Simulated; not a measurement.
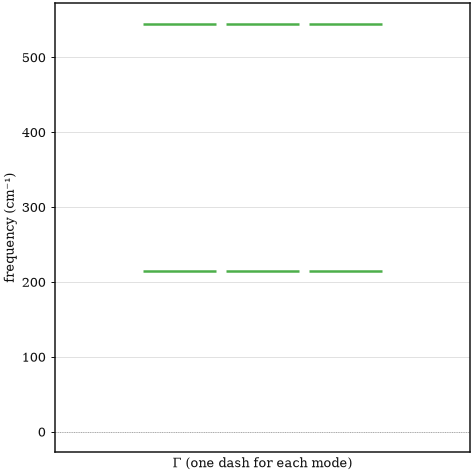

Plotted: zone-centre optical phonon frequencies (the three acoustic modes are left out).

Computed with an electronic-structure code: harmonic phonon frequencies at the zone centre with atoms at rest in the given cell, without the long-range term of polar modes, the three translations left out, imaginary frequencies are negative; plane waves with PAW datasets, Γ-centred k mesh. Level: PBE, no spin polarisation.

Q: For which of these solids was it computed?
A. ZrO₂, Fm-3m (No. 225), 11.2 Å³/atom
B. SnS₂, P6_3mc (No. 186), 28.2 Å³/atom
C. Ru, P6_3/mmc (No. 194), 14.1 Å³/atom

A: A, ZrO₂: modes from 214.6 to 545.2 cm⁻¹. The others give: Ru, modes from 184.5 to 232.6 cm⁻¹; SnS₂, modes from 4.1 to 342.7 cm⁻¹.

For Ru, limits of the calculation: metal sensitive to the k mesh.

For SnS₂, limits of the calculation: weakly bound, no dispersion correction.

Run times: 3 timed runs behind this (PBE phonon) took 13 s to 2.5 min of wall time each, on 1 to 2 threads of AMD EPYC 9R45 (Zen 5) or Intel Xeon 6975P-C (Granite Rapids). The hosts were shared, and the program was a development build.
